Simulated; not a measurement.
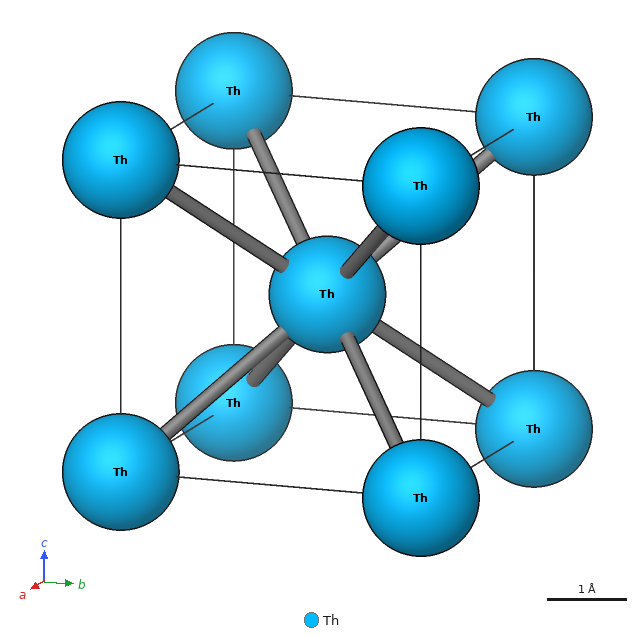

We look at a ball-and-stick model of the crystal slightly off an axis. The conventional unit cell is outlined; an atom on or near a face, edge or corner is repeated at each equivalent position.

Edges and angles: a = 4.110 Å, b = 4.110 Å, c = 4.110 Å, α = 90.00°, β = 90.00°, γ = 90.00°.

How many atoms count towards one cell?

2 (thorium), counting shared atoms by their share.

Which Bravais lattice does it have?

Body-centred cubic.

Which prototype does it follow?

Body-centred cubic (W type).

Does the bonding give isolated units, chains, sheets or a framework?

The bonds build a three-dimensional framework.

The structure was taken from a structure as deposited in the Crystallography Open Database. Earlier steps of the study may have refined or changed the cell and positions. An electronic-structure calculation with the program was run on it.

Run time: the run behind this took 6.5 s (wall time) on one thread (processor not recorded). The program was a development build.
